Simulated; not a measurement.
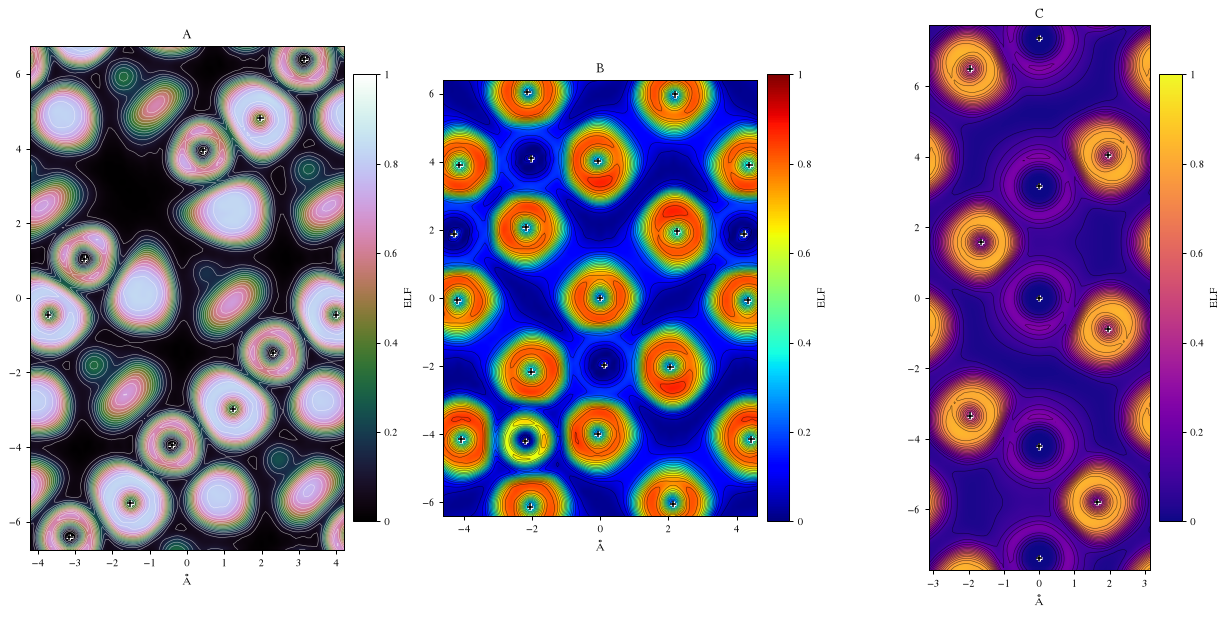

The electron localisation function of 3 systems, each on a plane through atoms (crosses mark nuclei in the plane).

Level of theory: DFT PBE, scalar-relativistic, plane waves, PAW.

System 1: TiGa15O24 (cell charge +1, with a compensating background) (cell with a defect), the (11̄0) plane of the calculation cell. Computed without spin polarisation.

System 2: In2O3, the (100) plane of the conventional cell. Space group R-3c; a cell that goes back to a database of computed crystals (as listed there, or changed since), not necessarily the ambient phase.

```
In O
1.0
     5.57524    0.00000    0.00000
    -2.78762    4.82830    0.00000
     0.00000    0.00000   14.75709
In O
12 18
Direct
  0.00000 0.00000 0.14280
  0.66667 0.33333 0.47613
  0.33333 0.66667 0.80946
  0.33333 0.66667 0.02387
  0.00000 0.00000 0.35720
  0.66667 0.33333 0.69054
  0.66667 0.33333 0.19054
  0.33333 0.66667 0.52387
  0.00000 0.00000 0.85720
  0.33333 0.66667 0.30946
  0.00000 0.00000 0.64280
  0.66667 0.33333 0.97613
  0.29657 0.29657 0.25000
  0.96323 0.62990 0.58333
  0.62990 0.96323 0.91667
  0.00000 0.70343 0.25000
  0.66667 0.03677 0.58333
  0.33333 0.37010 0.91667
  0.70343 0.00000 0.25000
  0.37010 0.33333 0.58333
  0.03677 0.66667 0.91667
  0.37010 0.03677 0.08333
  0.03677 0.37010 0.41667
  0.70343 0.70343 0.75000
  0.96323 0.33333 0.08333
  0.62990 0.66667 0.41667
  0.29657 0.00000 0.75000
  0.66667 0.62990 0.08333
  0.33333 0.96323 0.41667
  0.00000 0.29657 0.75000
```

System 3: Ti10O19 (cell charge +1, with a compensating background) (cell with a defect), the (101) plane of the calculation cell. Spin-polarised.

```yaml
crystal:
  lattice:
    - [-1.89960, -5.69880, 4.84887]
    - [-5.69880, 1.89960, -4.84887]
    - [5.69880, -1.89960, -4.84887]
  atoms:
    - { symbol: Ti, position: [0.38904, 0.76749, 0.60992] }
    - { symbol: Ti, position: [0.99937, 0.00072, 0.00092] }
    - { symbol: Ti, position: [0.18271, 0.38370, 0.79943] }
    - { symbol: Ti, position: [0.81600, 0.61582, 0.20051] }
    - { symbol: Ti, position: [0.60966, 0.22003, 0.37810] }
    - { symbol: Ti, position: [0.49918, 0.27109, 0.77193] }
    - { symbol: Ti, position: [0.10175, 0.45222, 0.15767] }
    - { symbol: Ti, position: [0.29286, 0.84101, 0.95553] }
    - { symbol: Ti, position: [0.89747, 0.05575, 0.35002] }
    - { symbol: Ti, position: [0.70642, 0.66282, 0.54761] }
    - { symbol: O, position: [0.10048, 0.24327, 0.94928] }
    - { symbol: O, position: [0.28313, 0.62919, 0.73753] }
    - { symbol: O, position: [0.89797, 0.84786, 0.14210] }
    - { symbol: O, position: [0.71583, 0.45402, 0.34612] }
    - { symbol: O, position: [0.40037, 0.58140, 0.39610] }
    - { symbol: O, position: [0.99921, 0.79246, 0.79280] }
    - { symbol: O, position: [0.19443, 0.19663, 0.59858] }
    - { symbol: O, position: [0.80439, 0.40312, 0.00224] }
    - { symbol: O, position: [0.59841, 0.99479, 0.18088] }
    - { symbol: O, position: [0.49941, 0.46451, 0.96487] }
    - { symbol: O, position: [0.11892, 0.67856, 0.35859] }
    - { symbol: O, position: [0.29881, 0.05136, 0.15849] }
    - { symbol: O, position: [0.88028, 0.23924, 0.55908] }
    - { symbol: O, position: [0.69999, 0.85949, 0.75188] }
    - { symbol: O, position: [0.41502, 0.00720, 0.77123] }
    - { symbol: O, position: [0.99954, 0.21084, 0.21097] }
    - { symbol: O, position: [0.20217, 0.61014, 0.01234] }
    - { symbol: O, position: [0.79687, 0.80982, 0.40773] }
    - { symbol: O, position: [0.58303, 0.35306, 0.59175] }
```

Which map belongs to which system?

Answer. Panel A is system 3, Ti10O19: the plane holds Ti and O. Ti–O (1.78 Å): the ELF peaks at about 0.80 in the valence shell of O, 0.6 Å from its nucleus, and is about 0.30 at the midpoint (no shared electron pair shows on this line). Panel B is system 1, TiGa15O24: the plane holds Ti, Ga and O. Ti–O (1.88 Å): the ELF peaks at about 0.85 in the valence shell of O, 0.6 Å from its nucleus, and is about 0.25 at the midpoint (no shared electron pair shows on this line). Panel C is system 2, In2O3: the plane holds In and O. In–O (2.16 Å): the ELF peaks at about 0.80 in the valence shell of O, 0.6 Å from its nucleus, and is about 0.15 at the midpoint: no shared electron pair shows on this line.

Wall times: PBE cell relaxation (10 atoms), 20 s; PBE relaxation (2 runs, 29 to 40 atoms), 82 s to 1.8 min each. They ran on 8 threads of Arm Neoverse V1. Launch command: `dft run input.yaml --threads 8 --pin off --max-ram 16384MiB --backend cpu --events-out ev --progress --plain --runs-dir out`. Each time covers all that its run computed. The hosts were shared, so the times are rough. The program was a development build.
